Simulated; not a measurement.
The calculation's input:

```
crystal:
  lattice:
    - [3.1194020556, 0.0, 0.0]
    - [-1.5597010278, 2.7014814247, 0.0]
    - [0.0, 0.0, 5.1531345177]
  atoms:
    - { symbol: Al, position: [0.0, 0.0, 0.9995151833] }
    - { symbol: Ga, position: [0.6666666667, 0.3333333333, 0.4972036928] }
    - { symbol: "N", position: [0.6666666667, 0.3333333333, 0.1128429974] }
    - { symbol: "N", position: [0.0, 0.0, 0.6268381366] }
basis:
  ecutwfc: 420
kpoints:
  mp_grid: { grid: [12, 12, 6] }
hamiltonian:
  xc: lda
scf:
  occupations: { method: gaussian, width: 0.02 }
output:
  forces: true
  stress: true
  eigenvalues: true
  write_density: true
  write_potential: true
  elf: true
  volumetric_format: npy
relax:
  adjacent_minimum: "off"
  f_tol: 0.008
  max_steps: 40
```

Run with:

```sh
dft run input.yaml --threads 1 --pin off --max-ram 2560MiB --backend cpu --events-out ev --progress --plain --runs-dir out
```

Below, planes, directions and counts refer to the conventional cell (a = 3.12 Å, b = 3.12 Å, c = 5.15 Å, α = 90.00°, β = 90.00°, γ = 120.00°).

Space group P3m1; a structure from a database of computed crystals, not necessarily the ambient phase; changed on purpose from its base cell (strain along c alone, the other axes held, atoms relaxed: +2.0 %); computed pressure about −4 GPa in this cell.

The calculation used DFT LDA, scalar-relativistic, plane waves, PAW.

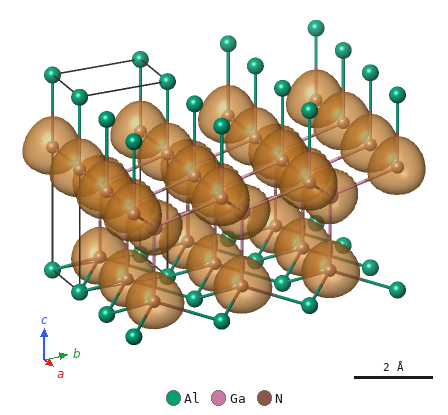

AlGaN2. Isosurface of the valence pseudo-density at 1 e/Å³ (orange), seen slightly off an axis. Sticks mark near contacts.

Q: What does this surface tell about the bonding?

A: At this value the density breaks into separate islands; it holds about 60 % of the electrons treated as valence (semicore included). It bridges none of the near contacts. It is pinched off along the sampled Al–N (1.90 Å) and Ga–N (1.93 Å) contacts. On the grid the lowest density along these lines, outside the cores, is 0.57 e/Å³ (Al–N, 1.90 Å) and 0.76 e/Å³ (Ga–N, 1.93 Å).

Q: Metal or insulator at this level of theory?

A: It is gapped, with a Kohn–Sham gap of 2.9 eV on the k-point mesh (the band edges may lie off the mesh, which would make the gap smaller).

Timing: the LDA relaxation behind this (4 atoms in its input) took 56 s (wall time) on one thread of Arm Neoverse V1, with a peak memory of 0.38 GiB. The host was shared, so the time is rough. The program was a development build.
